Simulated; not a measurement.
Consider ZrS.

Input file:

```
crystal:
  lattice:
    - [0.0, -2.5830753501, -2.5830753501]
    - [0.0, 2.5830753501, -2.5830753501]
    - [5.1661507002, 0.0, 0.0]
  atoms:
    - { symbol: Zr, position: [0.5038371943, 0.5033325999, 0.4931272993] }
    - { symbol: Zr, position: [0.9961628057, 0.9966674001, 0.0068727007] }
    - { symbol: S, position: [0.4901160765, 0.5041366256, 0.0051116386] }
    - { symbol: S, position: [0.0098839235, -0.0041366256, 0.4948883614] }
basis:
  ecutwfc: 420
kpoints:
  mp_grid: { grid: [10, 10, 8] }
hamiltonian:
  xc: pbesol
scf:
  occupations: { method: gaussian, width: 0.15 }
output:
  forces: true
  stress: true
  eigenvalues: true
  write_density: true
  write_potential: true
  elf: true
  volumetric_format: npy
relax:
  adjacent_minimum: "off"
  f_tol: 0.01
  max_steps: 80
  cell: { stress_tol: 0.1 }
```

Command:

```sh
dft run input.yaml --threads 2 --pin off --max-ram 5120MiB --backend cpu --events-out ev --progress --plain --runs-dir out
```

Below, planes, directions and counts refer to the conventional cell (a = 5.06 Å, b = 5.06 Å, c = 5.41 Å, α = 90.00°, β = 90.04°, γ = 90.00°).

The fields are those of the run's last geometry, not of the input's.

Space group C2/m.

Theory: DFT PBEsol, scalar-relativistic, plane waves, PAW.

> What will maps of the valence pseudo-density and electron localisation function show?

Zr–S (2.65 Å): the density is about 0.31 e/Å³ at the midpoint; the ELF peaks at about 0.80 in the valence shell of S, 0.9 Å from its nucleus, and is about 0.20 at the midpoint: no shared electron pair shows on this line.
Zr–S (2.76 Å): ρ is about 0.26 e/Å³ halfway; the ELF peaks at about 0.90 in the valence shell of S, 0.9 Å from its nucleus, and is about 0.25 at the midpoint (no shared electron pair shows on this line).

> Does the calculation make it a metal, or give it a gap?

It has no gap at the Fermi level in this calculation.

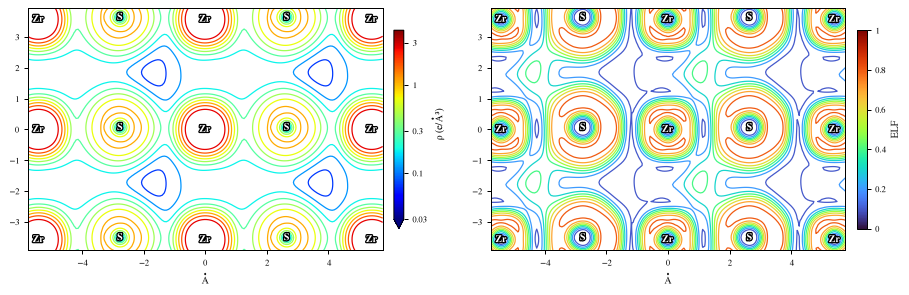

Computed valence pseudo-density and electron localisation function on the (110) plane of the conventional cell, in this order. 

The density is the valence pseudo-density of a PAW calculation; it isn't the true density close to the nuclei.

Cost: the PBEsol cell relaxation behind this (4 atoms in its input) took 4.8 min on 2 threads of Arm Neoverse V2, with a peak memory of 0.82 GiB. The host was shared, so the time is rough. The program was a development build.
